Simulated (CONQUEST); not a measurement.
**Geometry relaxation of TiS₂**

System: TiS₂ (P1, 6 atoms in the cell).
Method: Kohn-Sham DFT of a periodic cell, PBEsol, PseudoDojo NC LDA (CONQUEST 1.3).

The structure derives from an entry of the Crystallography Open Database. The run did not end well. It belongs to a series of runs on one base structure; here: atoms moved at random by about 0.1 A.

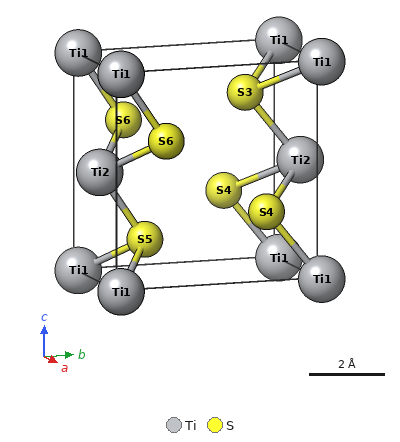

Figure 1. The starting structure (ball-and-stick view of the cell of the calculation, seen slightly off an axis; atoms are numbered from 1 in the order of the input).

What the run reported:

| quantity | value |
| --- | --- |
| outcome | ended with an error |
| space group (tolerance 0.01 Å) | P1 (1) → C2 (5) |
| final volume | 114.83 Å³ |
| final cell | a = 3.412 Å, b = 5.695 Å, c = 5.910 Å, α = 90.00°, β = 90.00°, γ = 90.00° |
| hardware | 1 thread of Intel Xeon (Sapphire Rapids), 64 GiB of memory available, shared host |
| wall time | 5.6 min |
| peak memory | 0.64 GiB |

Diagnosis:

The run ended with an error. Further notes kept with the run: Error: Failed to reduce energy in backtrack_linemin.  Final step size:       0.000000022072; read_and_write: Functional in input file differs to pseudopotential but proceeding: -116133 -1012; back_lm:: Electronic structure dE is similar to atom movement dE; increase tolerance -0.000002667256 0.000000204434; back_lm:: Electronic structure dE is similar to atom movement dE; increase tolerance -0.000001554954 -0.000000657687; back_lm:: Electronic structure dE is similar to atom movement dE; increase tolerance 0.000002011815 -0.000000345324. Points of doubt noted for this run: output prints bohr positions as angstrom; potential of other functional; small atomic basis.

The input:
```
IO.Title TiS2
IO.Coordinates coords.dat
IO.FractionalAtomicCoords F
IO.Iprint 2
IO.Iprint_init 1
General.NumberOfSpecies 2
General.PseudopotentialType hamann
General.DistanceUnits A
General.FunctionalType -116133
General.DifferentFunctional T
AtomMove.TypeOfRun sqnm
AtomMove.FullStress T
Grid.GridCutoff 100
DM.SolutionMethod diagon
Diag.MPMesh T
Diag.GammaCentred T
Diag.MPMeshX 5
Diag.MPMeshY 3
Diag.MPMeshZ 3
Diag.kT 0.00367493
minE.SCTolerance 1e-6
SC.MaxIters 100
IO.AtomChargeOutput T
AtomMove.NumSteps 30
AtomMove.WriteExtXYZ T
AtomMove.OutputFreq 1
AtomMove.WriteXSF F
AtomMove.MaxForceTol 1e-3
%block ChemicalSpeciesLabel
1 47.880 Ti
2 32.070 S
%endblock
```

Command:
```bash
Conquest
```

The program's output:
```
Simulation cell dimensions:     3.4120 A  x     5.6950 A  x     5.9098 A

      Atomic coordinates (A )
         Atom         X         Y         Z  Species
            1    0.1185    0.2046   11.1035        1
            2    3.3424    0.2046    5.5196        1
            3    3.1705    8.0690    9.1263        2
            4    6.3944    8.0690    3.5424        2
            5    3.2081    2.6768    1.9131        2
            6    6.4320    2.6768    7.4970        2

         Monkhorst-Pack mesh:   5 x   3 x   3 gamma-centred
        This calculation includes non-local pseudopotentials,
         with a maximum core radius of      8.12936695

    Job title: TiS2
    Job to be run: SQNM atomic relaxation

    Ground state search:
      Support functions represented with PAO basis
      1:1 PAO to SF mapping
      Non-spin-polarised electrons
      Solving for the K matrix using diagonalisation
      Using Fermi-Dirac smearing

    Integration grid size:     32 x   60 x   60

    Integration grid spacing:  0.107 A  x 0.095 A  x 0.098 A

    Number of species:  2
    --------------------------------------------------------
    |   #  mass (au)  Charge (e)  SF Rad (A )  NSF  Label  |
    --------------------------------------------------------
    |   1     47.880      12.000        4.478   13  Ti     |
    |   2     32.070       6.000        3.412    9  S      |
    --------------------------------------------------------
          SCF tolerance:                 0.00000100
          SCF iterations:               100

    LibXC version:  6. 2. 2
    Using the GGA functional Perdew, Burke & Ernzerhof SOL
    Using the GGA functional Perdew, Burke & Ernzerhof SOL

           radial cut-off to be used is taken to be max PAO cut-off radius for this species:    8.129367

           greatest ang. mom. for making density from PAOs:  2

           radial cut-off to be used is taken to be max PAO cut-off radius for this species:    6.083497

           greatest ang. mom. for making density from PAOs:  2
    Minimum blocs/proc is     1800. Maximum blocs/proc is     1800
    set_atom_dens: In set_atomic_density, electrons :      48.000000000000
 matrix_size & matrix_size_padH =           62          62

    Screened ion int: energy:    -124.780830684231 Ha

    sqnm: starting SQNM atomic relaxation
    sqnm: Tolerance:   0.0010 Ha/A  Maximum steps:   30
      PulayMixSC: Starting Pulay mixing, A_up =  0.500 A_dn =  0.500
      PulayMixSC: Spin non-polarised calculation.
          Harris-Foulkes Energy            :      -163.253423706986126 Ha
          Free Energy (E-TS)               :      -163.253564452652029 Ha
      PulayMixSC: Pulay iteration     1 residual:              0.40569E-02
          Harris-Foulkes Energy            :      -163.391451158171691 Ha
          Free Energy (E-TS)               :      -163.399638391706247 Ha
      PulayMixSC: Pulay iteration     2 residual:              0.10491E-01
          Harris-Foulkes Energy            :      -163.231718066480710 Ha
          Free Energy (E-TS)               :      -163.232042411584302 Ha
      PulayMixSC: Pulay iteration     3 residual:              0.29299E-02
          Harris-Foulkes Energy            :      -163.200550544299432 Ha
          Free Energy (E-TS)               :      -163.202303742823943 Ha
      PulayMixSC: Pulay iteration     4 residual:              0.76040E-03
          Harris-Foulkes Energy            :      -163.199215359820130 Ha
          Free Energy (E-TS)               :      -163.201533974753943 Ha
      PulayMixSC: Pulay iteration     5 residual:              0.28399E-03
          Harris-Foulkes Energy            :      -163.199412184581831 Ha
          Free Energy (E-TS)               :      -163.201455793764069 Ha
      PulayMixSC: Pulay iteration     6 residual:              0.14657E-03
          Harris-Foulkes Energy            :      -163.199122938176743 Ha
          Free Energy (E-TS)               :      -163.201297435076299 Ha
      PulayMixSC: Pulay iteration     7 residual:              0.76411E-04
          Harris-Foulkes Energy            :      -163.199168054757109 Ha
          Free Energy (E-TS)               :      -163.201277207189861 Ha
      PulayMixSC: Pulay iteration     8 residual:              0.10836E-04
          Harris-Foulkes Energy            :      -163.199158774530332 Ha
          Free Energy (E-TS)               :      -163.201277283232059 Ha
      PulayMixSC: Pulay iteration     9 residual:              0.54610E-05
          Harris-Foulkes Energy            :      -163.199162679019594 Ha
          Free Energy (E-TS)               :      -163.201277581050022 Ha
      PulayMixSC: Pulay iteration    10 residual:              0.14268E-05
          Harris-Foulkes Energy            :      -163.199161250218083 Ha
          Free Energy (E-TS)               :      -163.201277198011155 Ha
[... 107 further cycles ...]
      PulayMixSC: Pulay iteration     3 residual:              0.14946E-05
          Harris-Foulkes Energy            :      -163.206773568830869 Ha
          Free Energy (E-TS)               :      -163.209161740850476 Ha
      PulayMixSC: Pulay iteration     4 residual:              0.22159E-06
      PulayMixSC: Reached SCF tolerance of  0.22159E-06 after      4 iterations
      | Number of electrons      =        48.000034
      | GS Energy as E-(1/2)TS   =      -163.207967654840672 Ha
      | Free Energy as E-TS      =      -163.209161740850476 Ha
      |* Harris-Foulkes energy   =      -163.206773568830869 Ha
      |* DFT total energy        =      -163.206773567728533 Ha
      get_E_and_F: Change in energy during last step of electronic optimisation:  0.51114E-06

WARNING: Electronic structure dE is similar to atom movement dE; increase tolerance      0.000000511142      0.000000530134

      PulayMixSC: Starting Pulay mixing, A_up =  0.500 A_dn =  0.500
      PulayMixSC: Spin non-polarised calculation.
          Harris-Foulkes Energy            :      -163.206773762189556 Ha
          Free Energy (E-TS)               :      -163.209162203476296 Ha
      PulayMixSC: Pulay iteration     1 residual:              0.33861E-05
          Harris-Foulkes Energy            :      -163.206775928404454 Ha
          Free Energy (E-TS)               :      -163.209162484901611 Ha
      PulayMixSC: Pulay iteration     2 residual:              0.10838E-04
          Harris-Foulkes Energy            :      -163.206774075850461 Ha
          Free Energy (E-TS)               :      -163.209162035654458 Ha
      PulayMixSC: Pulay iteration     3 residual:              0.14946E-05
          Harris-Foulkes Energy            :      -163.206773566685882 Ha
          Free Energy (E-TS)               :      -163.209161738352634 Ha
      PulayMixSC: Pulay iteration     4 residual:              0.22159E-06
      PulayMixSC: Reached SCF tolerance of  0.22159E-06 after      4 iterations
      | Number of electrons      =        48.000034
      | GS Energy as E-(1/2)TS   =      -163.207967652519272 Ha
      | Free Energy as E-TS      =      -163.209161738352634 Ha
      |* Harris-Foulkes energy   =      -163.206773566685882 Ha
      |* DFT total energy        =      -163.206773565583262 Ha
      get_E_and_F: Change in energy during last step of electronic optimisation:  0.50916E-06

WARNING: Electronic structure dE is similar to atom movement dE; increase tolerance      0.000000509165      0.000000532279

      PulayMixSC: Starting Pulay mixing, A_up =  0.500 A_dn =  0.500
      PulayMixSC: Spin non-polarised calculation.
          Harris-Foulkes Energy            :      -163.206773761622713 Ha
          Free Energy (E-TS)               :      -163.209162202865286 Ha
      PulayMixSC: Pulay iteration     1 residual:              0.33861E-05
          Harris-Foulkes Energy            :      -163.206775929843872 Ha
          Free Energy (E-TS)               :      -163.209162486342564 Ha
      PulayMixSC: Pulay iteration     2 residual:              0.10838E-04
          Harris-Foulkes Energy            :      -163.206774075438318 Ha
          Free Energy (E-TS)               :      -163.209162035202496 Ha
      PulayMixSC: Pulay iteration     3 residual:              0.14946E-05
          Harris-Foulkes Energy            :      -163.206773566471611 Ha
          Free Energy (E-TS)               :      -163.209161738103091 Ha
      PulayMixSC: Pulay iteration     4 residual:              0.22159E-06
      PulayMixSC: Reached SCF tolerance of  0.22159E-06 after      4 iterations
      | Number of electrons      =        48.000034
      | GS Energy as E-(1/2)TS   =      -163.207967652287351 Ha
      | Free Energy as E-TS      =      -163.209161738103091 Ha
      |* Harris-Foulkes energy   =      -163.206773566471611 Ha
      |* DFT total energy        =      -163.206773565369275 Ha
      get_E_and_F: Change in energy during last step of electronic optimisation:  0.50897E-06

WARNING: Electronic structure dE is similar to atom movement dE; increase tolerance      0.000000508967      0.000000532493

  Error in process    1
  Failed to reduce energy in backtrack_linemin.  Final step size:       0.000000022072

MPI_ABORT
```

File coords.dat:
```
    3.4120000000     0.0000000000     0.0000000000
    0.0000000000     5.6950000000     0.0000000000
    0.0000000000     0.0000000000     5.9097573550
6
  0.0627023240   0.1082790350   5.8757171526 1 T T T
  1.7687023240   0.1082790350   2.9208384751 1 T T T
  1.6777742300   4.2699173700   4.8294507556 2 T T T
  3.3837742300   4.2699173700   1.8745720781 2 T T T
  1.6976747200   1.4165116550   1.0123473447 2 T T T
  3.4036747200   1.4165116550   3.9672260222 2 T T T
```

File coord_next.dat:
```
      6.44774554006210909      0.00000000000000000      0.00000000000000000
      0.00000000000000000     10.76199028448233186      0.00000000000000000
      0.00000000000000000      0.00000000000000000     11.16782286886005338
       6
      0.09860756132292253      0.06170933773691585     11.10689384994342177     1  T  T  T
      3.32248290061987861      0.06171122323920884      5.52298709354877726     1  T  T  T
      3.19826993391337444      8.14913159256178865      9.23195423307902452     2  T  T  T
      6.42214441651844581      8.14913023444232820      3.64806038323747783     2  T  T  T
      3.20014501158332187      2.73868581540816347      1.80947893302107832     2  T  T  T
      6.42401917343758022      2.73868537241099164      7.39337466305815383     2  T  T  T
```

Trajectory as extended XYZ (Å, eV, eV/Å), 7 frames, from step=0 to step=6:
```
6
Lattice="3.4120 0.0000 0.0000 0.0000 5.6950 0.0000 0.0000 0.0000 5.9098" Properties=species:S:1:pos:R:3:forces:R:3 step=0 energy=-4440.87541
Ti    0.0627    0.1083    5.8757   -0.1008  -1.5103   0.2012
Ti    1.7687    0.1083    2.9208   -0.1008  -1.5103   0.2012
S     1.6778    4.2699    4.8295   -0.0027   0.6633   0.3046
S     3.3838    4.2699    1.8746   -0.0027   0.6633   0.3046
S     1.6977    1.4165    1.0123    0.1110   0.8446  -0.5002
S     3.4037    1.4165    3.9672    0.1110   0.8446  -0.5002
6
Lattice="3.4120 0.0000 0.0000 0.0000 5.6950 0.0000 0.0000 0.0000 5.9098" Properties=species:S:1:pos:R:3:forces:R:3 step=1 energy=-4440.94440
Ti    0.0617    0.0927    5.8778   -0.0832  -1.1860   0.1462
Ti    1.7677    0.0927    2.9229   -0.0832  -1.1860   0.1462
S     1.6777    4.2767    4.8326    0.0158   0.5360   0.2929
S     3.3837    4.2767    1.8777    0.0158   0.5360   0.2929
S     1.6988    1.4252    1.0072    0.0722   0.6475  -0.4308
S     3.4048    1.4252    3.9621    0.0722   0.6475  -0.4308
6
Lattice="3.4120 0.0000 0.0000 0.0000 5.6950 0.0000 0.0000 0.0000 5.9098" Properties=species:S:1:pos:R:3:forces:R:3 step=2 energy=-4440.97934
Ti    0.0610    0.0832    5.8789   -0.0785  -0.9875   0.1083
Ti    1.7670    0.0832    2.9241   -0.0784  -0.9875   0.1083
S     1.6779    4.2811    4.8351    0.0284   0.4536   0.2838
S     3.3839    4.2811    1.8802    0.0284   0.4536   0.2841
S     1.6994    1.4304    1.0037    0.0523   0.5309  -0.3880
S     3.4054    1.4304    3.9585    0.0523   0.5309  -0.3883
6
Lattice="3.4120 0.0000 0.0000 0.0000 5.6950 0.0000 0.0000 0.0000 5.9098" Properties=species:S:1:pos:R:3:forces:R:3 step=3 energy=-4441.07286
Ti    0.0569    0.0367    5.8824   -0.0737  -0.0496  -0.0011
Ti    1.7629    0.0367    2.9275   -0.0738  -0.0496  -0.0011
S     1.6820    4.3049    4.8567    0.0854   0.0126   0.1818
S     3.3880    4.3049    1.9018    0.0854   0.0126   0.1816
S     1.6994    1.4528    0.9796   -0.0069   0.0349  -0.1777
S     3.4054    1.4528    3.9345   -0.0069   0.0349  -0.1775
6
Lattice="3.4120 0.0000 0.0000 0.0000 5.6950 0.0000 0.0000 0.0000 5.9098" Properties=species:S:1:pos:R:3:forces:R:3 step=4 energy=-4441.08195
Ti    0.0542    0.0317    5.8789   -0.0844   0.0416   0.0026
Ti    1.7602    0.0317    2.9240   -0.0844   0.0416   0.0028
S     1.6891    4.3121    4.8780    0.0675  -0.0785   0.0575
S     3.3951    4.3121    1.9231    0.0675  -0.0785   0.0575
S     1.6947    1.4504    0.9631    0.0311   0.0437  -0.0570
S     3.4007    1.4504    3.9180    0.0311   0.0437  -0.0568
6
Lattice="3.4120 0.0000 0.0000 0.0000 5.6950 0.0000 0.0000 0.0000 5.9098" Properties=species:S:1:pos:R:3:forces:R:3 step=5 energy=-4441.08255
Ti    0.0523    0.0326    5.8775   -0.0864   0.0168   0.0044
Ti    1.7583    0.0326    2.9226   -0.0864   0.0167   0.0040
S     1.6924    4.3124    4.8853    0.0532  -0.0758   0.0126
S     3.3984    4.3124    1.9305    0.0533  -0.0757   0.0131
S     1.6934    1.4492    0.9576    0.0465   0.0648  -0.0141
S     3.3994    1.4492    3.9124    0.0466   0.0648  -0.0147
6
Lattice="3.4120 0.0000 0.0000 0.0000 5.6950 0.0000 0.0000 0.0000 5.9098" Properties=species:S:1:pos:R:3:forces:R:3 step=6 energy=-4441.08257
Ti    0.0522    0.0327    5.8775   -0.0876   0.0186   0.0039
Ti    1.7582    0.0327    2.9226   -0.0877   0.0186   0.0033
S     1.6925    4.3123    4.8853    0.0531  -0.0725   0.0129
S     3.3985    4.3123    1.9305    0.0530  -0.0726   0.0121
S     1.6934    1.4492    0.9575    0.0466   0.0624  -0.0147
S     3.3994    1.4492    3.9124    0.0465   0.0624  -0.0142
```

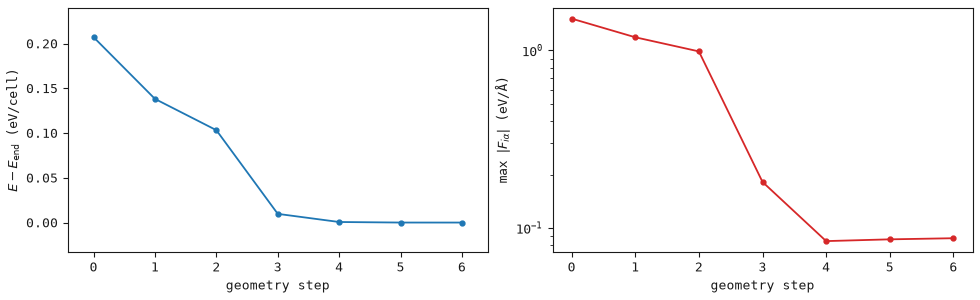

Figure 2. Progress of the relaxation, step by step (steps are counted from 0).

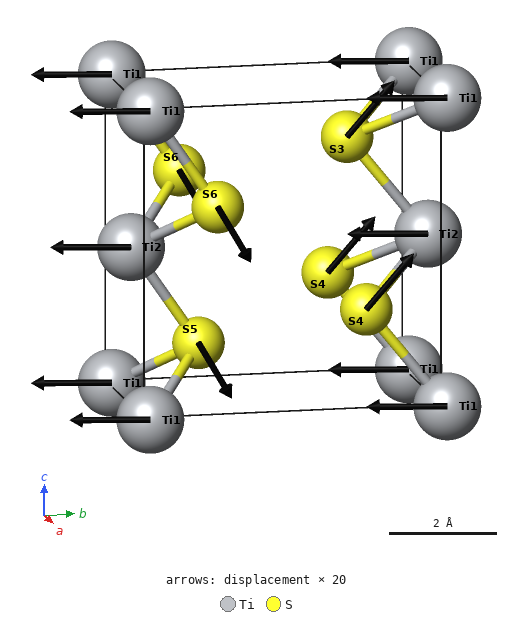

Figure 3. The starting structure with the displacements as black arrows, magnified 20 times (ball-and-stick view of the cell of the calculation, seen slightly off an axis). The run failed before the relaxation converged. The energy falls by 0.207 eV per cell of the calculation in 6 geometry steps. Largest force component: 1.5 eV/Å at the start, 0.088 eV/Å at the end. The largest moves, 0.076 Å, are those of Ti1 and Ti2. By element the largest moves are Ti 0.076 Å, S 0.071 Å. The cell stays as it was. Distances before and after: Ti1–S6 2.315 → 2.423 Å, Ti1–S3 2.584 → 2.475 Å, Ti1–S5 2.341 → 2.383 Å, Ti1–S4 2.450 → 2.421 Å. Among the angles that change: S4–Ti2–S6 173.5° → 177.8°, S4–Ti2–S4 85.1° → 89.2°, Ti2–S4–Ti2 85.1° → 89.2°. The space group (tolerance 0.01 Å) goes from P1 (No. 1) to C2 (No. 5). (Atoms are counted from 1 in the order of the input.)
